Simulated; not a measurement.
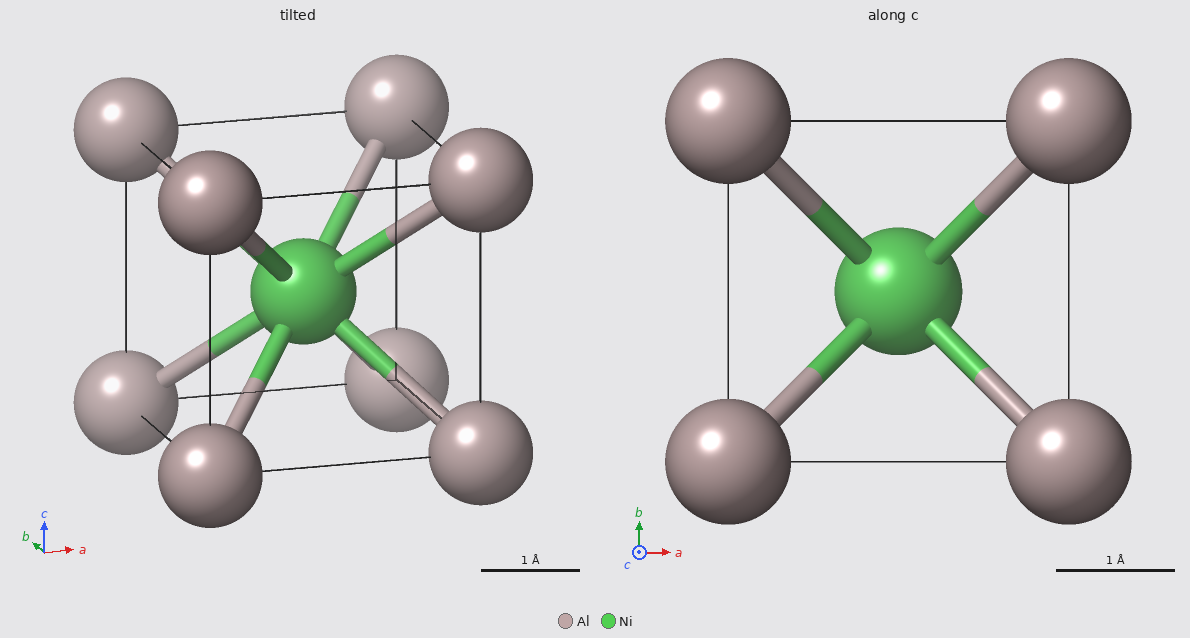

Crystal structure, ball-and-stick style, seen slightly off an axis and along the c axis. The box is the conventional unit cell; atoms on or close to its faces, edges and corners are drawn wherever they repeat. Cell: a = 2.89 Å, b = 2.89 Å, c = 2.89 Å, α = 90.00°, β = 90.00°, γ = 90.00°.

The initial geometry was a structure as deposited in the Crystallography Open Database. Earlier steps of the study may have refined or changed the cell and positions. It was run through an electronic-structure code as a DFT input.

Q: In words:

A: Composition: AlNi. The space group is Pm-3m (No. 221); the lattice is primitive cubic. In terms of structure types, this is caesium chloride (CsCl, B2) type. The cell has 2 atoms, namely 1 Al, 1 Ni. Al is surrounded by eight Ni in a cubic arrangement at about 2.5 Å. Ni bonds to eight Al in a cubic arrangement at about 2.5 Å. The bonds build a three-dimensional framework.

Computational set-up: DFT PBE, scalar-relativistic, plane waves, PAW, a plane-wave cutoff of 420 eV, the zone sampled with 14×14×14 points, Gaussian smearing of 0.1 eV, no spin polarisation (a spin-restricted run, not always the ground state).

Q: Is the electronic structure metallic or gapped?

A: No gap: in this calculation bands cross the Fermi level.

Q: What are the atomic charges by Bader's partition?

A: Al +1.67 e; Ni -1.67 e.

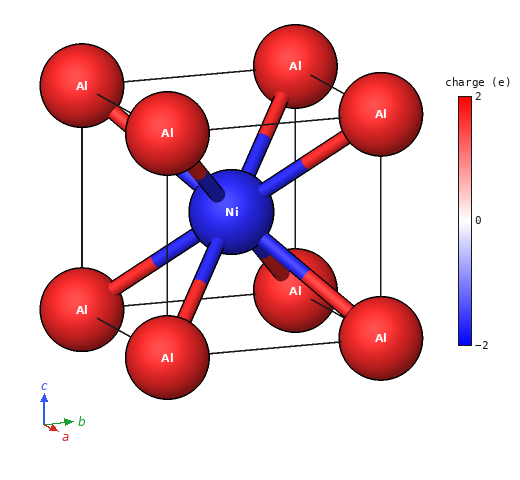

The atoms coloured by those charges. The run's cell of 2 atoms is drawn.

Q: Do the forces and the stress vanish for this geometry?

A: Yes. All forces vanish to within 0.01 eV/Å. The pressure is 0.0 GPa, close to zero.

Run time: a run of the PBE single point behind this (2 atoms in its input) took 23 s of wall time on one thread of Intel Xeon Platinum 8375C (Ice Lake). Launch command: `dft run input.yaml --threads 1 --pin off --max-ram 2560MiB --backend cpu --events-out ev --progress --plain --runs-dir out`. The host was shared, and the program was a development build.
